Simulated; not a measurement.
## Run report: SrTiO3, geometry relaxation

The run: geometry relaxation of SrTiO3 (5 atoms in the cell). Method and program: DFT PBE+U, scalar-relativistic, plane waves, PAW, Ueff = 4 eV on Ti d, no spin polarisation.

The structure derives from a Materials Project entry. It belongs to a series of runs on one base structure; here: relaxed at 60 GPa.

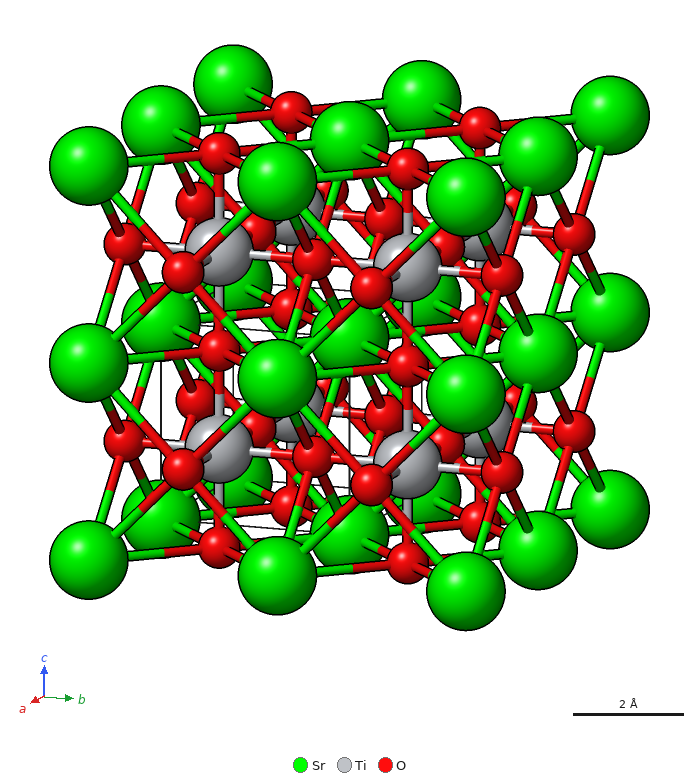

Figure 1. The structure as given in the input (ball-and-stick view of the cell of the calculation, repeated 2 × 2 × 2, seen slightly off an axis). An atom can appear more than once, as a periodic image.

### Summary

- outcome: converged
- space group (tolerance 0.01 Å): Pm-3m (221)
- electrons treated: 40
- free energy: −7749.1387 eV
- Fermi energy: 14.442 eV
- gap on the k-point mesh: 2.77 eV
- pressure: 59.93 GPa
- final volume: 49.31 Å³
- largest force (length of the vector) at the end: under 0.001 eV/Å
- final cell: a = 3.667 Å, b = 3.667 Å, c = 3.667 Å, α = 90.00°, β = 90.00°, γ = 90.00°
- hardware: 1 thread of Arm Neoverse N1, 112 GiB of memory available, shared host
- wall time: 28 s
- peak memory: 0.37 GiB

### Notes

The cell was relaxed to the target pressure of the input; what is minimised is then the enthalpy E + pV.

### Input
```yaml
crystal:
  lattice:
    - [3.6763475726, 0.0, 0.0]
    - [0.0, 3.6763475726, 0.0]
    - [0.0, 0.0, 3.6763475726]
  atoms:
    - { symbol: Sr, position: [0.0, 0.0, 0.0] }
    - { symbol: Ti, position: [0.5, 0.5, 0.5] }
    - { symbol: O, position: [0.5, 0.0, 0.5] }
    - { symbol: O, position: [0.5, 0.5, 0.0] }
    - { symbol: O, position: [0.0, 0.5, 0.5] }
basis:
  ecutwfc: 420
kpoints:
  mp_grid: { grid: [8, 8, 8] }
hamiltonian:
  xc: pbe
  hubbard: { sites: [{ species: Ti, l: d, u_eff: 4.0 }] }
scf:
  occupations: { method: gaussian, width: 0.02 }
output:
  forces: true
  stress: true
  eigenvalues: true
relax:
  adjacent_minimum: "off"
  f_tol: 0.008
  max_steps: 50
  cell: { stress_tol: 0.08, p_target: 60.0 }
```

Run as:
```bash
dft run input.yaml --threads 1 --pin off --max-ram 2560MiB --backend cpu --events-out ev --progress --plain --runs-dir out
```

### Output
```
Sr: projections on atomic orbitals take those of the free atom [Ar 3d10] 4s2 4p6 5s2, of charge +0.00 (hamiltonian.pseudopotentials.projection_atoms); the dataset's partial waves leave at most 2.8e-6 of an orbital's norm unspanned inside its sphere
Ti: projections on atomic orbitals take those of the free atom [Ne] 3s2 3p6 3d2 4s2, of charge +0.00 (hamiltonian.pseudopotentials.projection_atoms); the dataset's partial waves leave at most 4.1e-7 of an orbital's norm unspanned inside its sphere
O: projections on atomic orbitals take those of the free atom [He] 2s2 2p4, of charge +0.00 (hamiltonian.pseudopotentials.projection_atoms); the dataset's partial waves leave at most 1.9e-8 of an orbital's norm unspanned inside its sphere
Engine: dft, aarch64-unknown-linux-gnu
Pseudopotentials: kind: paw
Pseudopotential: Sr, paw, valence charge 10, recommended cutoff 420 eV (normal), Sr.paw
Pseudopotential: Ti, paw, valence charge 12, recommended cutoff 420 eV (normal), Ti.paw
Pseudopotential: O, paw, valence charge 6, recommended cutoff 420 eV (normal), O.paw
Functional definition: PBE
  parameter kappa = 0.804
  parameter beta = 0.06672455060314922
  exchange = pbe_x(kappa = kappa, mu = beta*pi^2/3)
  correlation = pbe_c(beta = beta)
Crystal: 5 atoms, lattice volume = 49.688 Å³
Basis set: ecut = 420 eV, 949 PW (Γ), exchange–correlation on 50×50×50 points (8 copies of the dense FFT grid, shifted against one another)
Bands: 25, of which v1, the nominal top of the filled ones, is band 20 counted from 1 (19 counted from 0)
Symmetry: 48 space group operations
Space group: Pm-3m (ITA 221), of the structure as read, at distance tolerance 3.7e-5 Å
k-points: 35 of 512
Non-local potential: Sr, projectors of the file, l = 0: 3, l = 1: 2, l = 2: 2
Non-local potential: Ti, projectors of the file, l = 0: 3, l = 1: 2, l = 2: 3, l = 3: 1
Non-local potential: O, projectors of the file, l = 0: 2, l = 1: 2, l = 2: 1
PAW form: soft (Blöchl's): semilocal exchange-correlation on the pseudo side does not see the compensation charge
PAW one-centre angular grid: Sr, 110 points (default); XC on 64 Gauss nodes
PAW one-centre angular grid: Ti, 590 points (default); XC on 64 Gauss nodes
PAW one-centre angular grid: O, 110 points (default); XC on 64 Gauss nodes
Initial density: superposition of atomic densities (chi_scale 0.1, normalization cell, long waves kept (reshape's long-wave potential 0.00 eV rms))
Initial wavefunctions: pseudopotential atomic-orbital guess
Functional: x = pbe(κ = 0.804, μ = 0.2195149727645171), c = pbe(β = 0.06672455060314922)
SCF iter   1: F=—  HF=-7749.727264 eV  |F-HF|=—  |Δ(HF+E_count)|=         —  Δρ=7.61e-2  dr2=2.85e0  ethr=3.10e-3  ⟨swp⟩=7.5  Hψ=4674  notcnv=0
preconditioner: auto → Resta (q_TF=auto, 2.631 Å⁻¹)  ε∞=3.9  [insulator: Δε(μ)=3.787 eV  Ē_g=18.520 eV  σ=0.020 eV  W_gap=1.00  n_scr=18 (ndim 8)  ℏωp=31.6 eV  f_vac=0.000  D(μ)=0.00/eV (n_scr^D=0)  ε∞_Penn≈3.9]
SCF iter   2: F=—  HF=-7749.260247 eV  |F-HF|=—  |Δ(HF+E_count)|=   4.67e-1  Δρ=3.83e-2  dr2=4.32e-1  ethr=3.10e-3  ⟨swp⟩=3.1  Hψ=1894  notcnv=0  defer=35
SCF iter   3: F=—  HF=-7749.248823 eV  |F-HF|=—  |Δ(HF+E_count)|=   1.14e-2  Δρ=1.77e-2  dr2=1.16e-1  ethr=1.08e-3  ⟨swp⟩=2.4  Hψ=1378  notcnv=0  defer=35
SCF iter   4: F=—  HF=-7749.274011 eV  |F-HF|=—  |Δ(HF+E_count)|=   2.52e-2  Δρ=4.06e-3  dr2=4.19e-3  ethr=2.90e-4  ⟨swp⟩=2.7  Hψ=1599  notcnv=0  defer=35
SCF iter   5: F=—  HF=-7749.276514 eV  |F-HF|=—  |Δ(HF+E_count)|=   2.50e-3  Δρ=8.84e-4  dr2=3.41e-4  ethr=1.05e-5  ⟨swp⟩=2.2  Hψ=1645  notcnv=0  defer=35
SCF iter   6: F=—  HF=-7749.276580 eV  |F-HF|=—  |Δ(HF+E_count)|=   6.56e-5  Δρ=2.00e-4  dr2=1.68e-5  ethr=8.52e-7  ⟨swp⟩=2.0  Hψ=1291  notcnv=0  defer=35
SCF iter   7: F=—  HF=-7749.276599 eV  |F-HF|=—  |Δ(HF+E_count)|=   1.94e-5  Δρ=6.87e-5  dr2=2.83e-6  ethr=4.20e-8  ⟨swp⟩=2.1  Hψ=1550  notcnv=0  defer=35
SCF iter   8: F=-7749.276599 eV  HF=-7749.276599 eV  |F-HF|=9.80e-9  |Δ(HF+E_count)|=   1.32e-7  Δρ=1.33e-5  dr2=6.46e-8  ethr=2.50e-10  ⟨swp⟩=10.5  Hψ=4822  notcnv=0
SCF 1 converged in 8 iterations: F = -7749.276599 eV  dr2 = 6.46e-8
  greatest PAW one-centre occupation: 0.999 electrons in one spin orbital (limit 2), on the Ti atom at site 1 (counted from 0), in its partial waves of l = 0
relax step   1: F+E_penalty+E_count = -7749.27659879 eV  Δ(F+E_penalty+E_count) = +0.000e0 eV  max|allowed force component| = 3.219e-29 eV/Å  Δτ_max = 0.0000 Å  P = +56.927 GPa  Ω = 49.688 Å³  (8 SCF iters, dr2 threshold 1.00e-7 eV, accepted)
Crystal: 5 atoms, lattice volume = 49.247 Å³
Initial density: handed on by an earlier stage of this run
Initial wavefunctions: those handed on with the density
iter 1 solved again at ethr=3.20e-6 eV; its pass at ethr=3.10e-3 eV (dr2=1.28e-3 eV) is discarded
SCF iter   1: F=—  HF=-7749.117156 eV  |F-HF|=—  |Δ(HF+E_count)|=         —  Δρ=1.76e-3  dr2=1.06e-3  ethr=3.20e-6  ⟨swp⟩=2.1  Hψ=4869  notcnv=0
preconditioner: auto → Resta (q_TF=auto, 2.635 Å⁻¹)  ε∞=5.4  [insulator: Δε(μ)=2.783 eV  Ē_g=13.789 eV  σ=0.020 eV  W_gap=1.00  n_scr=18 (ndim 8)  ℏωp=29.0 eV  f_vac=0.000  D(μ)=0.00/eV (n_scr^D=0)  ε∞_Penn≈5.4]
SCF iter   2: F=—  HF=-7749.116902 eV  |F-HF|=—  |Δ(HF+E_count)|=   2.53e-4  Δρ=5.32e-4  dr2=1.11e-4  ethr=2.66e-6  ⟨swp⟩=2.0  Hψ=1386  notcnv=0
SCF iter   3: F=—  HF=-7749.116902 eV  |F-HF|=—  |Δ(HF+E_count)|=   8.53e-8  Δρ=2.37e-4  dr2=1.95e-5  ethr=2.78e-7  ⟨swp⟩=2.4  Hψ=1485  notcnv=0
SCF iter   4: F=—  HF=-7749.116905 eV  |F-HF|=—  |Δ(HF+E_count)|=   3.08e-6  Δρ=1.17e-4  dr2=5.59e-6  ethr=4.87e-8  ⟨swp⟩=1.0  Hψ=875  notcnv=0
SCF iter   5: F=-7749.116906 eV  HF=-7749.116906 eV  |F-HF|=2.40e-8  |Δ(HF+E_count)|=   8.86e-7  Δρ=3.06e-5  dr2=3.94e-7  ethr=1.25e-9  ⟨swp⟩=4.7  Hψ=4319  notcnv=0
SCF 2 converged in 5 iterations: F = -7749.116906 eV  dr2 = 3.94e-7
relax step   2: F+E_penalty+E_count = -7749.11690635 eV  Δ(F+E_penalty+E_count) = +1.597e-1 eV  max|allowed force component| = 5.088e-30 eV/Å  Δτ_max = 0.0000 Å  P = +60.521 GPa  Ω = 49.247 Å³  energy of the carried Pulay correction = +1.959e-3 eV  (5 SCF iters, dr2 threshold 5.00e-7 eV, accepted)
Crystal: 5 atoms, lattice volume = 49.310 Å³
iter 1 solved again at ethr=5.65e-8 eV; its pass at ethr=3.10e-3 eV (dr2=2.26e-5 eV) is discarded
SCF iter   1: F=—  HF=-7749.140496 eV  |F-HF|=—  |Δ(HF+E_count)|=         —  Δρ=2.36e-4  dr2=1.83e-5  ethr=5.65e-8  ⟨swp⟩=2.0  Hψ=4812  notcnv=0
preconditioner: auto → Resta (q_TF=auto, 2.635 Å⁻¹)  ε∞=5.4  [insulator: Δε(μ)=2.766 eV  Ē_g=13.775 eV  σ=0.020 eV  W_gap=1.00  n_scr=18 (ndim 8)  ℏωp=29.0 eV  f_vac=0.000  D(μ)=0.00/eV (n_scr^D=0)  ε∞_Penn≈5.4]
SCF iter   2: F=—  HF=-7749.140491 eV  |F-HF|=—  |Δ(HF+E_count)|=   4.67e-6  Δρ=6.59e-5  dr2=1.73e-6  ethr=4.57e-8  ⟨swp⟩=2.0  Hψ=1388  notcnv=0
SCF iter   3: F=-7749.140491 eV  HF=-7749.140491 eV  |F-HF|=5.15e-8  |Δ(HF+E_count)|=   1.76e-7  Δρ=2.73e-5  dr2=2.32e-7  ethr=1.25e-9  ⟨swp⟩=6.1  Hψ=3680  notcnv=0
SCF 3 converged in 3 iterations: F = -7749.140491 eV  dr2 = 2.32e-7
relax step   3: F+E_penalty+E_count = -7749.14049102 eV  Δ(F+E_penalty+E_count) = -2.358e-2 eV  max|allowed force component| = 7.543e-30 eV/Å  Δτ_max = 0.0000 Å  P = +59.999 GPa  Ω = 49.310 Å³  energy of the carried Pulay correction = +1.676e-3 eV  (3 SCF iters, dr2 threshold 5.00e-7 eV, accepted)
Initial wavefunctions: pseudopotential atomic-orbital guess (no wavefunctions were taken with the density)
iter 1 solved again at ethr=7.73e-7 eV; its pass at ethr=3.10e-3 eV (dr2=3.09e-4 eV) is discarded
SCF iter   1: F=—  HF=-7749.138698 eV  |F-HF|=—  |Δ(HF+E_count)|=         —  Δρ=8.50e-5  dr2=8.56e-7  ethr=7.73e-7  ⟨swp⟩=3.5  Hψ=6913  notcnv=0
preconditioner: auto → Resta (q_TF=auto, 2.635 Å⁻¹)  ε∞=5.4  [insulator: Δε(μ)=2.768 eV  Ē_g=13.776 eV  σ=0.020 eV  W_gap=1.00  n_scr=18 (ndim 8)  ℏωp=29.0 eV  f_vac=0.000  D(μ)=0.00/eV (n_scr^D=0)  ε∞_Penn≈5.4]
SCF iter   2: F=—  HF=-7749.138695 eV  |F-HF|=—  |Δ(HF+E_count)|=   3.07e-6  Δρ=4.01e-5  dr2=2.04e-7  ethr=2.14e-9  ⟨swp⟩=2.8  Hψ=1553  notcnv=0
SCF iter   3: F=—  HF=-7749.138695 eV  |F-HF|=—  |Δ(HF+E_count)|=   1.64e-7  Δρ=1.85e-5  dr2=2.52e-8  ethr=5.09e-10  ⟨swp⟩=2.6  Hψ=1408  notcnv=0
SCF iter   4: F=—  HF=-7749.138695 eV  |F-HF|=—  |Δ(HF+E_count)|=   5.24e-8  Δρ=3.07e-6  dr2=1.14e-9  ethr=6.29e-11  ⟨swp⟩=2.0  Hψ=1400  notcnv=0
SCF iter   5: F=—  HF=-7749.138695 eV  |F-HF|=—  |Δ(HF+E_count)|=   2.29e-9  Δρ=7.93e-7  dr2=2.02e-10  ethr=1.00e-12  ⟨swp⟩=5.3  Hψ=3522  notcnv=0
SCF iter   6: F=-7749.138695 eV  HF=-7749.138695 eV  |F-HF|=2.73e-12  |Δ(HF+E_count)|=  1.39e-10  Δρ=9.83e-8  dr2=4.06e-12  ethr=1.00e-12  ⟨swp⟩=4.4  Hψ=3000  notcnv=0
SCF 4 converged in 6 iterations: F = -7749.138695 eV  dr2 = 4.06e-12
relax step   4: F+E_penalty+E_count = -7749.13869522 eV  Δ(F+E_penalty+E_count) = +1.796e-3 eV  max|allowed force component| = 9.861e-30 eV/Å  Δτ_max = 0.0000 Å  P = +59.934 GPa  Ω = 49.310 Å³  stress off target by 6.55e-2 GPa  SCF on the basis re-selected at this cell (its energy is not comparable with the rows above)  (6 SCF iters)
```

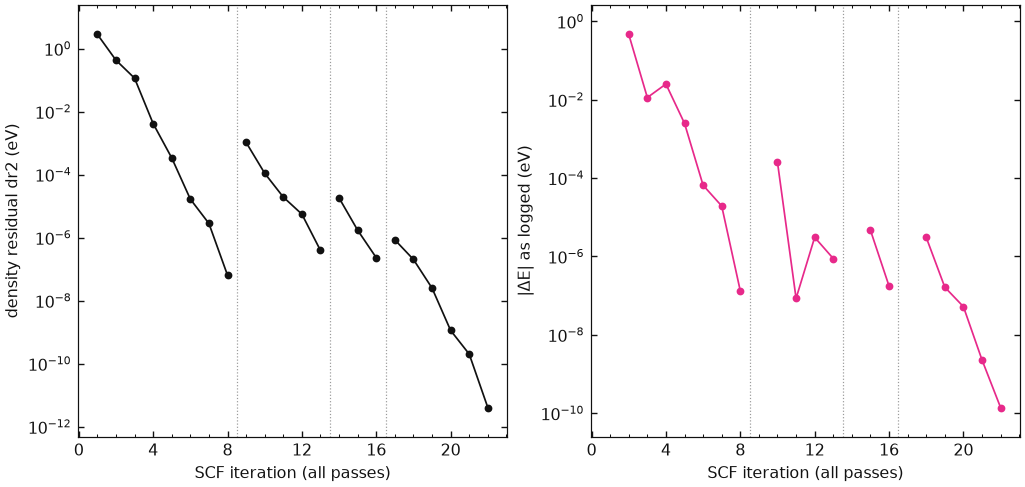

Figure 2. Convergence of the self-consistent field: density residual dr2 and size of the energy change against the SCF iteration. The dotted lines part the SCF passes of the relaxation: geometry steps, rejected trials and re-solves on a re-selected basis. The passes take 8, 5, 3 and 6 iterations.

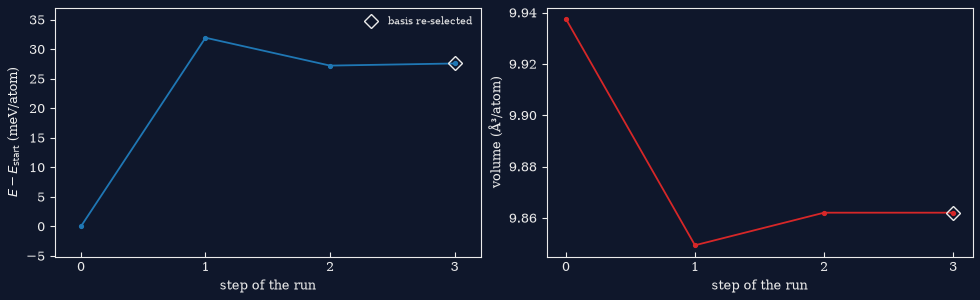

Figure 3. Progress of the relaxation, step by step (the first geometry is step 0 here and step 1 in the log). After 2 geometry steps the energy has risen by 27.2 meV per atom. All forces vanish by symmetry, so only the cell relaxes. Pressure: 56.93 GPa at the start and 59.93 GPa at the end. No atom moves by more than 0.005 Å relative to the cell. A last SCF at the same geometry on a re-selected plane-wave basis shifts the energy by +0.4 meV per atom.

```
basis re-selected at this cell: Δ(F+E_penalty+E_count) = +1.796e-3 eV, ΔP = -0.064 GPa vs the last step (what re-selecting the basis moved, of the pressure what is left beyond the Pulay correction that the steps carried, after the strain that the cell walked since its last selection, with what the two solves' SCF thresholds leave and, on support functions, any second-order correction that the steps lacked; it is no measure of the basis error at this ecutwfc). This SCF's stress stands 6.55e-2 GPa from its target on what of the cell is left free (relax.cell.stress_tol is 8.00e-2 GPa) and its largest allowed force component is 9.86e-30 eV/Å (relax.f_tol is 8.00e-3 eV/Å): within both
SCF converged after 6 iterations
Free energy (F): -7749.138695 eV
Harris-Foulkes:  -7749.138695 eV  (|F-HF|=2.73e-12)
Internal energy: -7749.138695 eV  (E = F + TS)
E sigma→0 (E₀):  -7749.138695 eV
Fermi energy:    14.442207 eV
--- Per-component energies (eV) ---
  E_band       = -89.581152
  E_kinetic    = 1074.963451
  E_local      = -2139.148404  (includes V_loc(G=0)·N_el)
  E_nonlocal   = 349.428120
  E_hartree    = 761.224295
  E_xc         = -503.358031
  E_vxc        = -581.643224  (∫ρ·V_xc dr)
  E_hubbard    = 3.514598  (on-site DFT+U / exact-exchange correction)
  E_vhub       = 2.325390  (the Hubbard potential's part of the band-sum identity)
  E_paw        = -4216.821419  (= ΣΔE_a)
  E_vpaw       = -317.962715  (= ΣTr[D̂ρ^β])
  E_aug_tail   = 0.007588  (compensation charges beyond the density's cutoff)
  E_ewald      = -3078.948893
  E_smearing   = -0.000000  (= −TS)
  E_closure    = 0.000000  (closes the sum)
  Σ components = -7749.138695   (vs F -7749.138695, Δ=0.00e0)
--- Forces (eV/Å), atoms counted from 1 ---
  atom   1  Sr     0.00000000    -0.00000000    -0.00000000
  atom   2  Ti    -0.00000000    -0.00000000     0.00000000
  atom   3  O      0.00000000     0.00000000     0.00000000
  atom   4  O      0.00000000     0.00000000     0.00000000
  atom   5  O      0.00000000     0.00000000    -0.00000000
  max |Σ_I F_I| component: 1.46e-29 eV/Å
--- Stress (GPa, compression-positive) ---
       59.934493       0.000000      -0.000000
        0.000000      59.934493      -0.000000
       -0.000000      -0.000000      59.934493
  P = ⅓ Tr σ = 59.9345 GPa (599.345 kbar)
--- Band table (eV; the first three rows and the last of 35) ---
  k-point 0: bands = ["-43.4456", "-19.8379", "-19.8379", "-19.8379", "-19.1896", "-5.0984", "-3.9072", "-3.9072", "-1.2619", "-1.2619", "-1.2619", "10.1024", "10.1024", "10.1024", "11.5112", "11.5112", "11.5112", "12.8311", "12.8311", "12.8311", "15.8261", "15.8261", "15.8261", "18.2191", "18.2191"]
  k-point 1: bands = ["-43.4451", "-19.8727", "-19.8368", "-19.8368", "-19.1674", "-5.1206", "-3.8981", "-3.8881", "-1.2463", "-1.2463", "-1.1014", "9.8337", "10.0607", "10.0607", "11.2933", "11.2933", "11.3157", "12.2494", "12.7237", "12.7237", "15.8626", "16.2373", "16.2373", "18.4316", "18.6461"]
  k-point 2: bands = ["-43.4435", "-19.9504", "-19.8340", "-19.8340", "-19.1195", "-5.2535", "-3.8756", "-3.6995", "-1.2081", "-1.2081", "-0.7576", "9.1449", "9.9481", "9.9481", "10.8506", "10.8506", "10.8980", "11.2075", "12.5440", "12.5440", "15.9543", "17.1136", "17.1136", "18.6649", "19.6086"]
  k-point 34: bands = ["-43.4355", "-19.9742", "-19.9742", "-19.9742", "-19.0342", "-3.2145", "-3.2145", "-3.2145", "-1.7764", "-1.7764", "-1.7764", "7.9517", "8.1296", "8.1296", "9.0294", "9.0294", "9.0294", "13.0583", "13.0583", "13.0583", "19.0509", "19.0509", "19.0509", "20.7461", "20.7461"]
Occupation matrices written to [file]
--- Relaxed structure (3 steps of the walk, 3 accepted, 1 SCFs on fresh bases) ---
  F+E_penalty+E_count = -7749.13869522 eV   max|allowed force component| = 9.861e-30 eV/Å   (the final SCF, on the basis selected at the relaxed cell)
  cell:  # Å, volume = 49.3101 Å³
    - [3.6670096332027775, -6.331996236429388e-35, -4.81482486096809e-35]
    - [-6.331996236429388e-35, 3.6670096332027775, -1.6049416203226965e-35]
    - [-4.81482486096809e-35, 0.0, 3.6670096332027775]
  atoms:
    - { symbol: Sr, position: [-8.731174561908466e-37, -2.455642845520153e-37, -3.8198888708165445e-37] }
    - { symbol: Ti, position: [0.5, 0.5, 0.5] }
    - { symbol: O, position: [0.5, 2.728492050597352e-38, 0.5] }
    - { symbol: O, position: [0.5, 0.5, 9.549722177050707e-38] }
    - { symbol: O, position: [9.004023766902946e-37, 0.5, 0.5] }
```

### Trajectory as extended XYZ (Å, eV, eV/Å), 4 frames, from step=1 to step=4
```
5
Lattice="3.6763 0.0000 0.0000 0.0000 3.6763 0.0000 0.0000 0.0000 3.6763" Properties=species:S:1:pos:R:3:forces:R:3 step=1 energy=-7749.27660 pressure_GPa=56.93
Sr    0.0000    0.0000    0.0000    0.0000   0.0000   0.0000
Ti    1.8382    1.8382    1.8382    0.0000   0.0000   0.0000
O     1.8382    0.0000    1.8382    0.0000   0.0000   0.0000
O     1.8382    1.8382    0.0000    0.0000   0.0000   0.0000
O     0.0000    1.8382    1.8382    0.0000   0.0000   0.0000
5
Lattice="3.6654 0.0000 0.0000 0.0000 3.6654 0.0000 0.0000 0.0000 3.6654" Properties=species:S:1:pos:R:3:forces:R:3 step=2 energy=-7749.11691 pressure_GPa=60.52
Sr    0.0000    0.0000    0.0000    0.0000   0.0000   0.0000
Ti    1.8327    1.8327    1.8327    0.0000   0.0000   0.0000
O     1.8327    0.0000    1.8327    0.0000   0.0000   0.0000
O     1.8327    1.8327    0.0000    0.0000   0.0000   0.0000
O     0.0000    1.8327    1.8327    0.0000   0.0000   0.0000
5
Lattice="3.6670 0.0000 0.0000 0.0000 3.6670 0.0000 0.0000 0.0000 3.6670" Properties=species:S:1:pos:R:3:forces:R:3 step=3 energy=-7749.14049 pressure_GPa=60.00
Sr    0.0000    0.0000    0.0000    0.0000   0.0000   0.0000
Ti    1.8335    1.8335    1.8335    0.0000   0.0000   0.0000
O     1.8335    0.0000    1.8335    0.0000   0.0000   0.0000
O     1.8335    1.8335    0.0000    0.0000   0.0000   0.0000
O     0.0000    1.8335    1.8335    0.0000   0.0000   0.0000
5
Lattice="3.6670 0.0000 0.0000 0.0000 3.6670 0.0000 0.0000 0.0000 3.6670" Properties=species:S:1:pos:R:3:forces:R:3 step=4 energy=-7749.13869 pressure_GPa=59.93
Sr    0.0000    0.0000    0.0000    0.0000   0.0000   0.0000
Ti    1.8335    1.8335    1.8335    0.0000   0.0000   0.0000
O     1.8335    0.0000    1.8335    0.0000   0.0000   0.0000
O     1.8335    1.8335    0.0000    0.0000   0.0000   0.0000
O     0.0000    1.8335    1.8335    0.0000   0.0000   0.0000
```

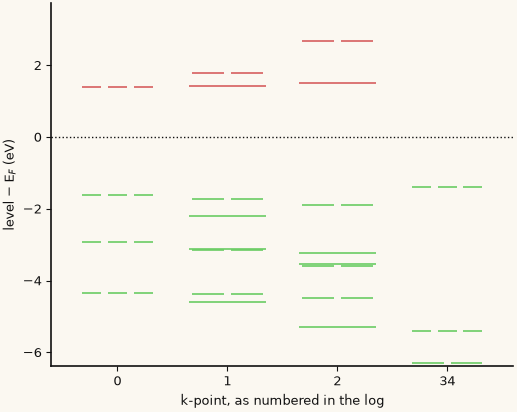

Figure 4. Kohn–Sham levels near the Fermi level (dotted) at the few k-points that the log prints; levels within 0.02 eV of each other stand side by side. Among these points the highest filled and lowest empty levels are 2.77 eV apart, which is the gap on the mesh.
